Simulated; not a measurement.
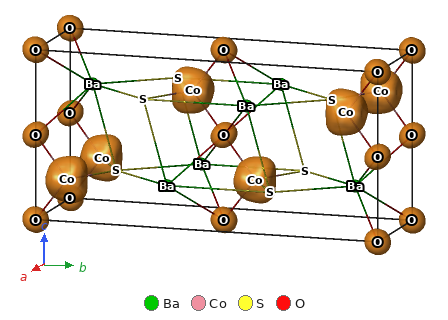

Figure. BaCoSO. Isosurface of the magnetisation density (up minus down) at +0.2 e/Å³ (orange), seen slightly off an axis. Sticks mark near contacts.

Space group Cmcm; a structure from a database of computed crystals, not necessarily the ambient phase; started from the database_63 prototype, which need not be the ambient phase; the SCF solution may not be the lowest one; the program warned that another magnetic order may lie lower; spin-polarised.

Computed with DFT PBE, scalar-relativistic, plane waves, PAW.

```yaml
crystal:
  lattice:
    - [3.96486, 0.00000, 0.00000]
    - [0.00000, 12.68449, 0.00000]
    - [0.00000, 0.00000, 6.11989]
  atoms:
    - { symbol: Ba, position: [0.00000, 0.38363, 0.25000] }
    - { symbol: Ba, position: [0.50000, 0.88363, 0.25000] }
    - { symbol: Ba, position: [0.00000, 0.61637, 0.75000] }
    - { symbol: Ba, position: [0.50000, 0.11637, 0.75000] }
    - { symbol: Co, position: [0.00000, 0.09181, 0.25000] }
    - { symbol: Co, position: [0.50000, 0.59181, 0.25000] }
    - { symbol: Co, position: [0.00000, 0.90819, 0.75000] }
    - { symbol: Co, position: [0.50000, 0.40819, 0.75000] }
    - { symbol: S, position: [0.00000, 0.68499, 0.25000] }
    - { symbol: S, position: [0.50000, 0.18499, 0.25000] }
    - { symbol: S, position: [0.00000, 0.31501, 0.75000] }
    - { symbol: S, position: [0.50000, 0.81501, 0.75000] }
    - { symbol: O, position: [0.00000, 0.00000, 0.50000] }
    - { symbol: O, position: [0.50000, 0.50000, 0.50000] }
    - { symbol: O, position: [0.00000, 0.00000, 0.00000] }
    - { symbol: O, position: [0.50000, 0.50000, 0.00000] }
```

Where is the spin, and how is it ordered?

The spin density sits on Co: +2.2 μB (×4) in one cell of 16 atoms, with smaller moments on other sites: S (up to +0.15 μB) and O (up to +0.30 μB): parallel moments (a ferromagnetic arrangement) in this solution. The cell of the calculation (8 atoms) carries 6.0 μB of net spin moment.

The PBE cell relaxation behind this (8 atoms in its input) took 14 min on one thread of Arm Neoverse V2, with a peak memory of 1.4 GiB. Command: `dft run input.yaml --threads 1 --pin off --max-ram 2560MiB --backend cpu --events-out ev --progress --plain --runs-dir out`. The host was shared with other jobs. The program was a development build.
